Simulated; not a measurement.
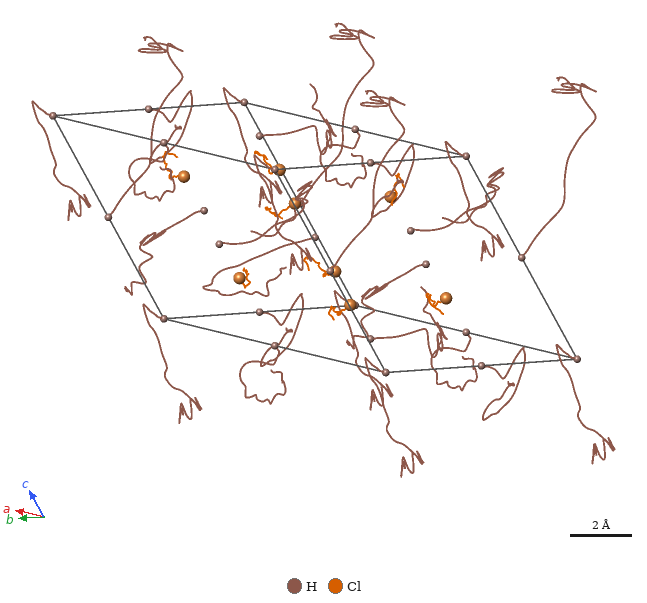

A Born-Oppenheimer molecular dynamics run of a 16-atom cell of HCl (set up in Fm-3m), 110 fs long. The cell was cut from the crystal with space group Fm-3m. Lines trace each atom's path, in the colour of its element; spheres stand at the starting positions. Seen from a free direction in the reduced simulation cell.

These are results of DFT PBEsol, scalar-relativistic, plane waves, PAW, not measurements. Set-up: plane-wave cutoff 420 eV; k-point mesh 3 × 3 × 3; Fermi-Dirac smearing 0.16 eV; low-accuracy preset; volume 1.1 times that of the reference cell; Langevin thermostat (NVT); set temperature 1800 K; time step 0.5 fs; friction 0.02 per fs.

Q: What do the traces tell about the motion?

A: In the second half of the run the atoms are, in the root-mean-square, this far from where they began (common drift taken out): H 3.31 Å, Cl 0.87 Å. The potential energy sinks well below that of the force-free first frame, so the starting arrangement isn't stable at these settings: the atoms shift into a lower-energy one. Bond changes: 10 Cl–H bonds form between 10.5 fs and 97 fs; one Cl–H contact opens and closes in turn; 3 Cl–H bonds break between 22 fs and 100 fs. The mean temperature in the second half is 2563 K (standard deviation 535 K). That is above the set 1800 K, because the structure releases potential energy faster than the thermostat removes it. The potential energy still changes at the end, so equilibrium isn't shown. The potential energy in the second half lies on average 1454 meV per atom below the first frame.

Limits of the set-up: the program's low-accuracy preset was used; without a dispersion correction the spacing of layers or molecules that only dispersion holds together is unreliable.

Cost: 19 min on 2 threads of Intel(R) Xeon(R) Platinum 8488C (Sapphire Rapids), with other jobs on the host, peak memory 0.94 GiB.
